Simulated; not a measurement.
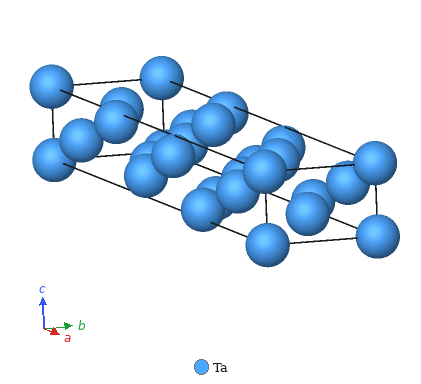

Spheres-only representation of a periodic structure, projected slightly off an axis. The frame is the conventional unit cell; atoms at its boundary are shown with their periodic copies.

The lattice constants are a = 20.46 Å, b = 4.67 Å, c = 2.86 Å, α = 90.00°, β = 95.35°, γ = 90.00°.

The composition is Ta.

> Identify the Bravais lattice.

Base-centred monoclinic.

> Name the space group.

C2/m (No. 12), with Ta on 4i, Ta on 4i, Ta on 4i and Ta on 2a.

Its origin is a structure as deposited in the Crystallography Open Database. The crystal was then opened or pressed together across a cut. It was the input of a calculation with the program.

At this level of theory the run's own cell isn't at rest (stretched, at -5 GPa and forces up to 1.7 eV/Å), so its distances can differ from those at equilibrium, the more so the softer the solid.

Time and hardware: the PBE single point behind this (7 atoms in its input) needed 61 s (wall time) on 2 threads of Arm Neoverse V2, with a peak memory of 1.8 GiB. The host was shared, so the time is rough. The program was a development build.
